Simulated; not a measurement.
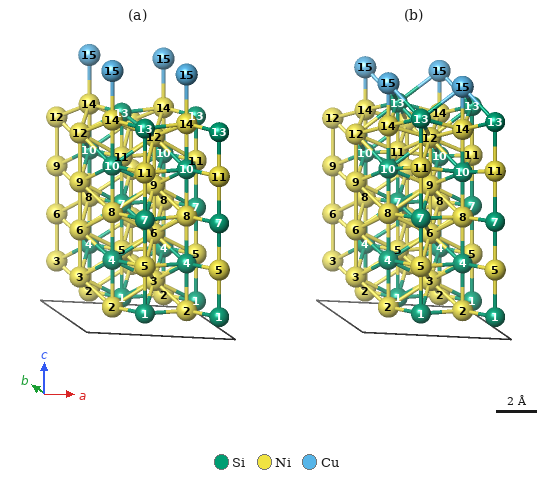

The structure of a slab of composition CuSi$_{5}$Ni$_{9}$ (cut from the P6_3/mmc phase) before (left) and after (right) a constrained relaxation, at one scale.

A ball-and-stick model of the 2 × 2 repeat of the cell, outlined in the plane, without the vacuum (origin shifted), seen slightly off an axis.

Case: Cu put at a top Ni site. The slab is the (0 0 1) face of SiNi2 with Cu on it. 6 atoms are held fixed.

Computed with DFT PBEsol, scalar-relativistic, plane waves, PAW.

Input
```yaml
crystal:
  lattice:
    - [3.8684636528, 0.0, 0.0]
    - [-1.9342318264, 3.350187797, 0.0]
    - [0.0, 0.0, 28.8339705167]
  atoms:
    - { symbol: Si, position: [0.6666666667, 0.3333333333, 0.2947911733] }
    - { symbol: Ni, position: [0.3333333333, 0.6666666667, 0.2947911733] }
    - { symbol: Ni, position: [0.0, 0.0, 0.3374230514] }
    - { symbol: Si, position: [0.3333333333, 0.6666666667, 0.3800549295] }
    - { symbol: Ni, position: [0.6666666667, 0.3333333333, 0.3800549295] }
    - { symbol: Ni, position: [0.0, 0.0, 0.4226868074] }
    - { symbol: Si, position: [0.6666666667, 0.3333333333, 0.4643666151] }
    - { symbol: Ni, position: [0.3333333333, 0.6666666667, 0.4659437148] }
    - { symbol: Ni, position: [0.0, 0.0, 0.509602364] }
    - { symbol: Si, position: [0.3333333333, 0.6666666667, 0.5506112801] }
    - { symbol: Ni, position: [0.6666666667, 0.3333333333, 0.5493205845] }
    - { symbol: Ni, position: [0.0, 0.0, 0.5980534131] }
    - { symbol: Si, position: [0.6666666667, 0.3333333333, 0.6295551766] }
    - { symbol: Ni, position: [0.3333333333, 0.6666666667, 0.6333088757] }
    - { symbol: Cu, position: [0.3333333333, 0.6666666667, 0.7220930409] }
basis:
  ecutwfc: 420
kpoints:
  mp_grid: { grid: [9, 9, 1] }
hamiltonian:
  xc: pbesol
scf:
  occupations: { method: gaussian, width: 0.1 }
output:
  forces: true
  eigenvalues: true
  write_density: true
  write_potential: true
  elf: true
  volumetric_format: npy
relax:
  adjacent_minimum: "off"
  f_tol: 0.03
  max_steps: 70
  constraints: [{ sites: [0, 1, 2, 3, 4, 5] }]
efield:
  axis: 3
  dipole_correction: true
  ramp_width: 0.04
```

Launched with:
```bash
dft run input.yaml --threads 4 --pin off --max-ram 10240MiB --backend cpu --events-out ev --progress --plain --runs-dir out
```

**What changed between the two?**

The atom that moves furthest is Cu15 (0.64 Å along the normal (−c)). Largest moves by element: Cu 0.64 Å, Si 0.53 Å, Ni 0.30 Å. The lattice vectors keep their values. Some distances before and after: Si13–Cu15 3.480 → 2.691 Å, Ni14–Cu15 2.560 → 2.220 Å, Ni12–Si13 2.411 → 2.688 Å, Ni11–Si13 2.313 → 2.559 Å. After 7 accepted moves (8 points after the start) the energy has fallen by 0.764 eV per cell of the calculation. The largest force component left free by the constraints goes from 1.2 to 0.016 eV/Å. 1 step only repeated the SCF at the same geometry.

Limits of the set-up: the periodic images lie only 3.9 Å apart, so the values are limited by the cell's size; an element that often carries a moment was run without spin polarisation.

The PBEsol relaxation behind this (15 atoms in its input) took 2 min (wall time) on 4 threads of Intel Xeon 6975P-C (Granite Rapids), with a peak memory of 1.5 GiB. The host was shared, so the time is rough. The program was a development build.
